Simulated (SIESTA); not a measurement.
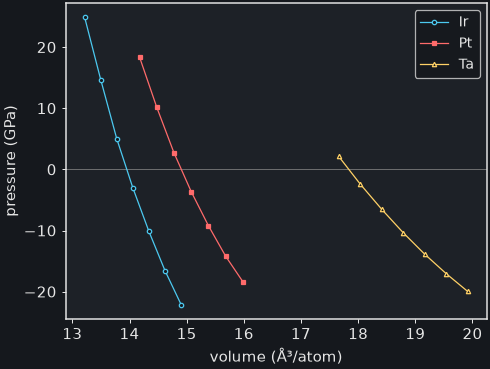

The plot gives the computed pressure against volume, with one curve for each element, for Ir, Pt and Ta (all in space group Fm-3m (No. 225)).

Calculation (SIESTA 5.4.2): DFT in numerical atomic orbitals with pseudopotentials, no spin polarisation; energies at scaled volumes of the given cell, shape and fractions fixed, counted from the fit's minimum, third-order Birch-Murnaghan fit. Level: LDA.

```tsv
setting	value
occupations	Fermi–Dirac
smearing width	0.05 eV
potentials	PseudoDojo 0.4 standard, converted to PSML, two zetas on semicore shells
```

Settings that differ: Ir: k mesh 12×12×12; Pt: k mesh 12×12×12; Ta: k mesh 11×11×11.

Order the curves by fitted equilibrium volume, smallest first.

Answer. Ir 13.951, Pt 14.903, Ta 17.832 Å³/atom.

Order the curves by fitted bulk modulus, smallest first.

Answer. Ta 216.0, Pt 320.6, Ir 399.5 GPa.

For Ir: read off the course of the pressure.

Answer. It falls from 24.88 GPa at volume 13.22 Å³/atom to −22.10 GPa at 14.90 Å³/atom, and changes sign near 13.95 Å³/atom.

Limits of the calculation: mulliken charges mean little with such far-reaching orbitals; short basis over semicore shells; spin-orbit coupling left out, heavy elements (Pt); valence orbitals made in semicore potential (Ir).

Run times: 3 timed runs behind this (LDA equation of state) needed 2.5 to 5.8 min of wall time each, on one thread of AMD EPYC 7R43 (Zen 3) or Intel Xeon 6975P-C (Granite Rapids). The hosts were shared, so the times are rough.
